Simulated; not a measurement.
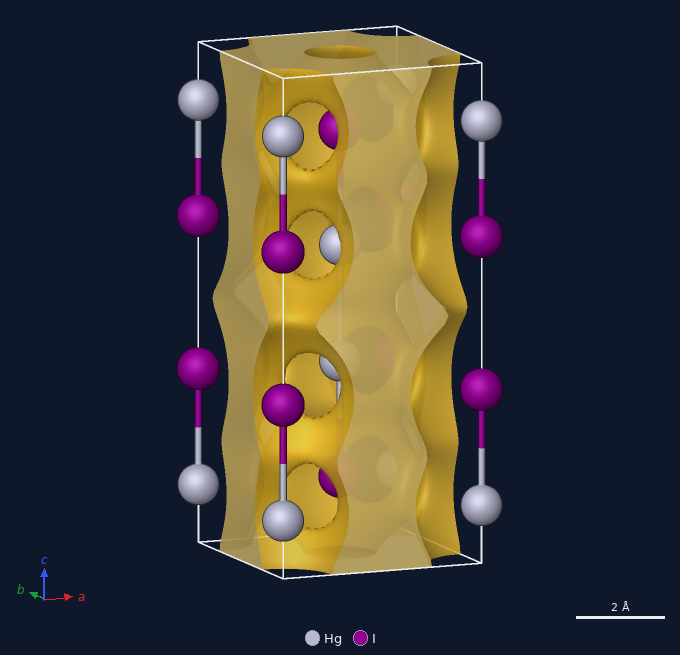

Crystal voids of HgI (I4/mmm, No. 139): the yellow surface encloses the regions where the procrystal electron density, the sum of the densities of spherically averaged neutral Hartree-Fock atoms, is below 0.01 e/bohr³ (1×1×1 cells, view slightly off an axis). No self-consistent density enters. Pale faces close the region where the drawn box cuts it. From Rb on the atoms have core potentials, so only their outer electrons count. The usual level for crystal voids is 0.002 e/bohr³; this crystal has almost no region below it, so a higher level is used, which marks the interstitial space of lowest density.

Origin of the cell: a calculation's input that goes back to an entry of the Crystallography Open Database (an earlier step may have relaxed or displaced it).

Space group I4/mmm (No. 139). a = 4.920 Å, b = 4.920 Å, c = 11.610 Å, α = 90.00°, β = 90.00°, γ = 90.00°
```csv
atom,site,symmetry,x,y,z
Hg,4e,4mm,0.0000,0.0000,0.1160
I,4e,4mm,0.0000,0.0000,0.3470
```

> What share of the cell is void by this measure?

The voids take about 38 % of the cell (110 Å³ of 281.0 Å³) and are bounded by about 210 Å² of surface per cell.

> What shape does the empty space take in three dimensions?

Where they connect, they form a three-dimensional network.

> How low does the density fall, and where?

To about 0.0015 e/bohr³ near 0.00, 0.50, 0.00 (fractional), 2.8 Å from the nearest nucleus.

> At what density do the voids first join through the crystal?

At about 0.0031 e/bohr³, as one-dimensional channels along [001].

Time and hardware: the LDA single point behind this (4 atoms in its input) took 28 s on one thread (processor not recorded). The program was a development build.
